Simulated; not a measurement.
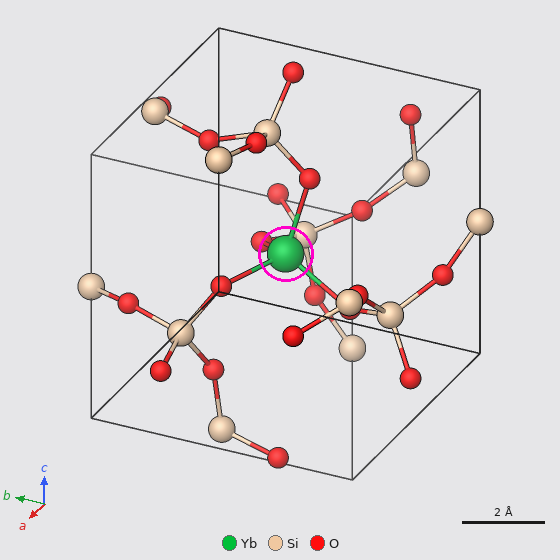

We look at a ball-and-stick model of the crystal from a general direction. The supercell is outlined; an atom on or near a face, edge or corner is repeated at each equivalent position. The host is SiO₂, in a cell of 24 sites, and the cell is neutral. A ring marks the defect's site.

Question: Identify the point defect.

Answer: Ytterbium on a silicon site (a substitutional impurity). It is bonded to four O in a tetrahedral arrangement at about 2.1 Å.

The atoms were relaxed in the host's cell with DFT PBE+U, scalar-relativistic, plane waves, PAW.

Run time: the PBE+U relaxation behind this (24 atoms in its input) needed 2.7 min on 8 threads of Arm Neoverse V2, with a peak memory of 1.2 GiB. The machine was shared with other jobs. The program was a development build.
